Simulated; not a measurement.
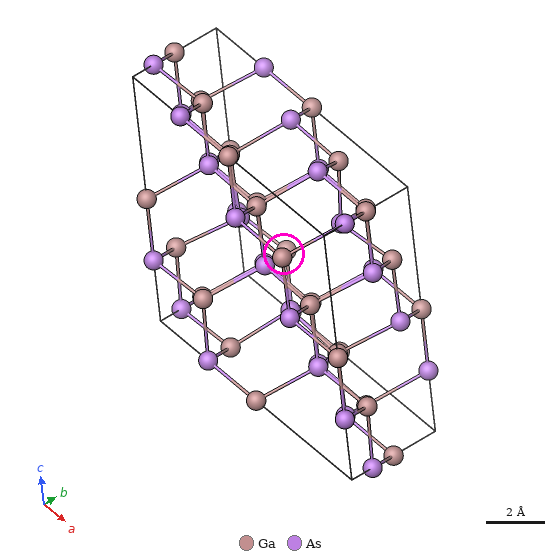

Drawn in the ball-and-stick manner and seen slightly off an axis. Lines trace the edges of the supercell. The host is GaAs, in a cell of 32 sites, and the cell is neutral. A ring marks the defect's site.

### What kind of defect was put in?

A gallium vacancy. Around the empty site lie four As at about 2.2 to 2.3 Å.

Level of theory and settings: DFT PBEsol, scalar-relativistic, plane waves, PAW, plane-wave cutoff 420 eV, a 2×2×2 mesh of k-points, Gaussian smearing of 0.02 eV, collinear spins.

### Does the calculation give a net moment?

Yes, a net moment of 1.5 μB per cell in this solution, though bands are partly filled on the k-mesh, so it needn't be a moment of the defect.

The atoms were relaxed in the host's cell with DFT PBEsol, scalar-relativistic, plane waves, PAW.

The PBEsol relaxation behind this (31 atoms in its input) took 2.6 min of wall time on 8 threads of Arm Neoverse V2, with a peak memory of 6.3 GiB. The machine was shared, and the program was a development build.
